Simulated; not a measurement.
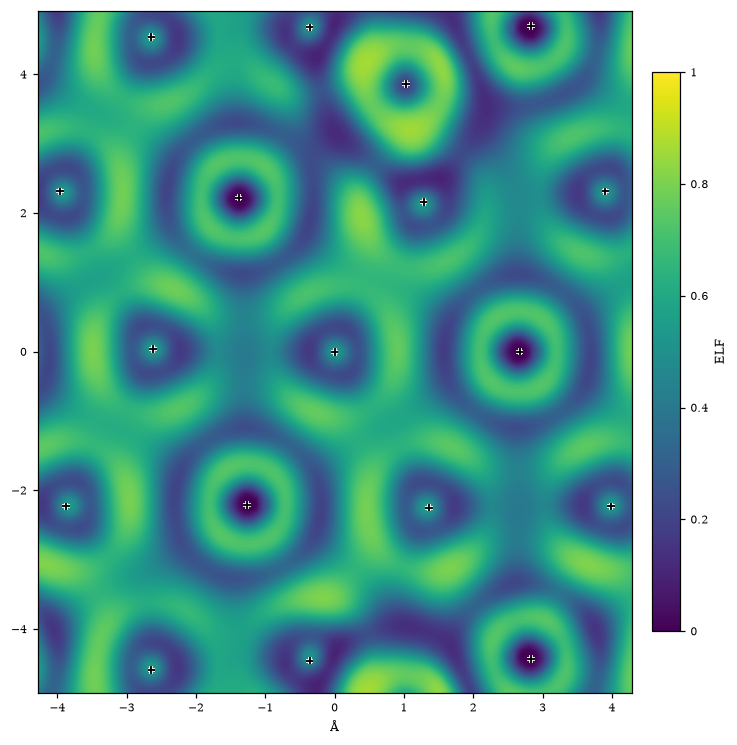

The ELF on a plane through atoms (crosses mark nuclei in the plane).

Computed with an electronic-structure code, DFT PBE, scalar-relativistic, plane waves, PAW.

Candidates:
A. Si16W8O (cell with a defect), a = 6.46 Å, b = 6.46 Å, c = 7.87 Å, α = 90.00°, β = 90.00°, γ = 90.00°. 
B. Mo8P9 (cell with a defect), a = 6.39 Å, b = 6.48 Å, c = 6.48 Å, α = 120.00°, β = 90.00°, γ = 90.00°. Computed without spin polarisation.

Which candidate gave the map?

Answer. Candidate A: Si16W8O on the (110) plane of the calculation cell, which holds Si, W and O. Si–O (1.61 Å): the ELF peaks at about 0.85 between the atoms. W–O (1.99 Å): the ELF peaks at about 0.85 in the valence shell of O, 0.6 Å from its nucleus, and drops to about 0.20 between the two atoms.

Run times: of two timed runs behind this (PBE relaxation; inputs of 17 to 25 atoms), the shorter took 3.3 min of wall time and the longer 4.8 min, on 4 threads of virtual AMD Turin (Zen 5). The hosts were shared, and the program was a development build.
